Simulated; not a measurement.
## Electronic structure of Ti₃O₅ in real space

Input file:

```
crystal:
  lattice:
    - [4.8193517148, 9.17504e-05, -7.0249e-05]
    - [2.4095859089, 4.7223030262, -0.003236201]
    - [4.59078e-05, 2.5303200659, 6.4542292482]
  atoms:
    - { symbol: Ti, position: [0.8896048588, 0.2534103821, 0.7880402904] }
    - { symbol: Ti, position: [0.8569847591, 0.2534103821, 0.2880402904] }
    - { symbol: Ti, position: [0.1430152409, 0.7465896179, 0.7119597096] }
    - { symbol: Ti, position: [0.1103951412, 0.7465896179, 0.2119597096] }
    - { symbol: Ti, position: [0.5, 1.0, 0.5] }
    - { symbol: Ti, position: [0.5, 1.0, 0.0] }
    - { symbol: O, position: [0.4811831754, 0.3835527485, 0.8603061228] }
    - { symbol: O, position: [0.6786224924, 0.0, 0.25] }
    - { symbol: O, position: [0.2501523792, 0.8231585682, 0.4381940026] }
    - { symbol: O, position: [0.9266890525, 0.8231585682, 0.9381940026] }
    - { symbol: O, position: [0.5188168246, 0.6164472515, 0.1396938772] }
    - { symbol: O, position: [0.7498476208, 0.1768414318, 0.5618059974] }
    - { symbol: O, position: [0.3213775076, 0.0, 0.75] }
    - { symbol: O, position: [0.8647359239, 0.6164472515, 0.6396938772] }
    - { symbol: O, position: [0.0733109475, 0.1768414318, 0.0618059974] }
    - { symbol: O, position: [0.1352640761, 0.3835527485, 0.3603061228] }
basis:
  ecutwfc: 420
kpoints:
  mp_grid: { grid: [8, 8, 6] }
hamiltonian:
  xc: pbesol
scf:
  occupations: { method: gaussian, width: 0.1 }
output:
  forces: true
  stress: true
  eigenvalues: true
  write_density: true
  write_potential: true
  elf: true
  volumetric_format: npy
relax:
  adjacent_minimum: "off"
  f_tol: 0.01
  max_steps: 30
  cell: { stress_tol: 0.1, fix: [volume] }
```

Run with:

```sh
dft run input.yaml --threads 4 --pin off --max-ram 10240MiB --backend cpu --events-out ev --progress --plain --runs-dir out
```

Below, planes, directions and counts refer to the conventional cell (a = 9.32 Å, b = 4.84 Å, c = 6.97 Å, α = 90.00°, β = 110.76°, γ = 90.00°).

The fields are those of the run's last geometry, not of the input's.

Space group C2/c; a structure from a database of computed crystals, not necessarily the ambient phase; changed on purpose from its base cell (volume × 0.88, shape and atoms relaxed); computed pressure about 31 GPa in this cell; computed without spin polarisation.

Method: DFT PBEsol, scalar-relativistic, plane waves, PAW.

In a PAW calculation such maps are meaningful between the atoms, not at the nuclei.

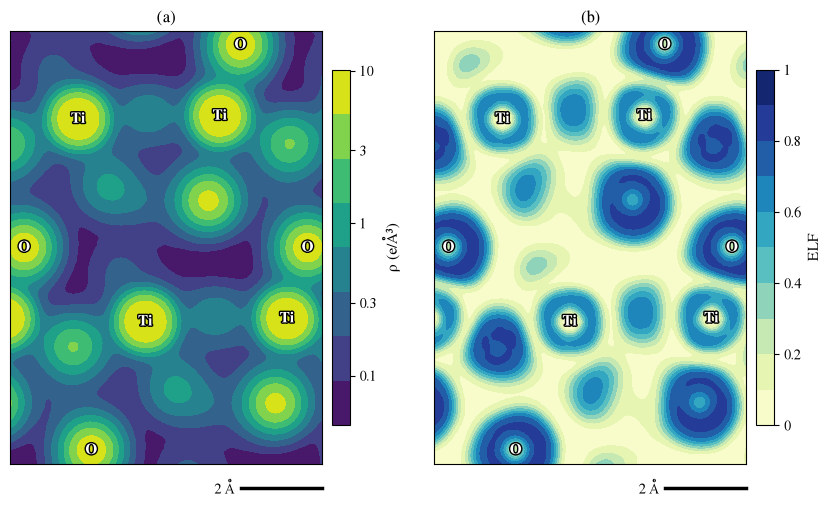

Figure 1. (a) valence electron density; (b) electron localisation function on the (110) plane of the conventional cell.

> Read the bonding off the picture.

Atoms in the plane: Ti and O. Atoms just off the plane (O, 0.3 Å away) can leave unmarked features too. Ti–O (1.82 Å): ρ at the midpoint is about 0.98 e/Å³; the ELF peaks at about 0.80 in the valence shell of O, 0.5 Å from its nucleus, and is about 0.25 at the midpoint: no shared electron pair shows on this line. Between the atoms the lowest density in this plane is 0.05 e/Å³. The features right at Ti lie inside the PAW spheres, where the map follows smoothed inner orbitals and isn't to be read closely.

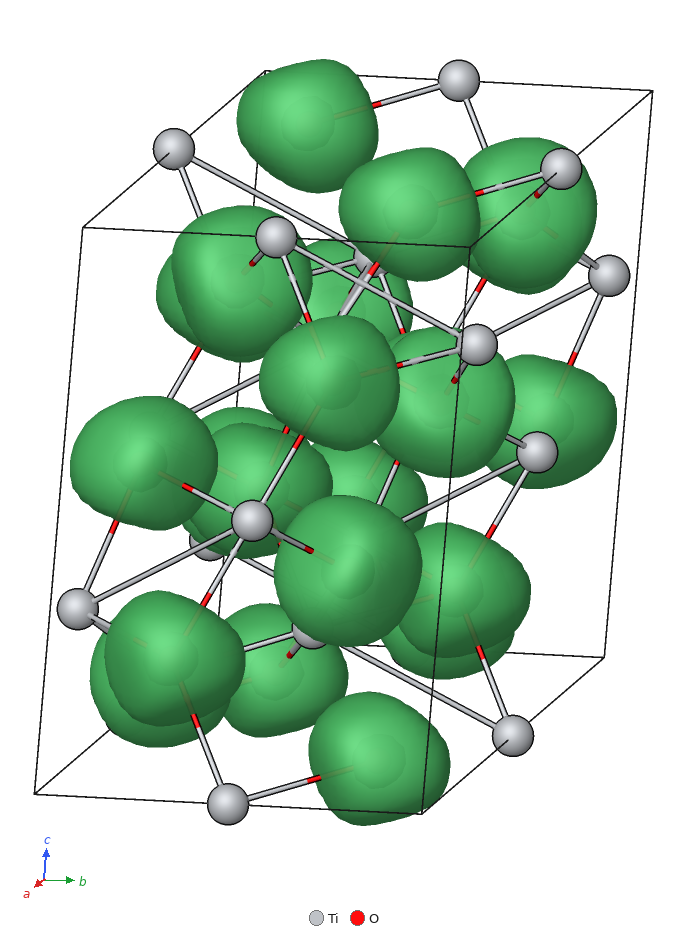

Figure 2. Isosurface of the electron localisation function at 0.65 (green), seen slightly off an axis. Only the valence region is drawn (cores and ρ < 0.01 e/Å³ removed). Sticks mark near contacts.

> Identify the bonds, lone pairs and shells in this picture.

The ELF exceeds this value in 20 regions wrapped around O (the valence shell of each), counted in one cell of 32 atoms. Regions shared between cells count once. Profiles from the grid: Ti–Ti (2.62 Å): the ELF is about 0.20 at the midpoint: no localised pair shows between them.

> Does the calculation make it a metal, or give it a gap?

It has no gap at the Fermi level in this calculation; for some compounds with open d or f shells that is a failure of the functional, or of the magnetic order tried, and not a property.

Cost: the PBEsol fixed-volume relaxation behind this (16 atoms in its input) took 70 s of wall time on 4 threads of AMD EPYC 9R45 (Zen 5), with a peak memory of 1.4 GiB. The host was shared with other jobs. The program was a development build.
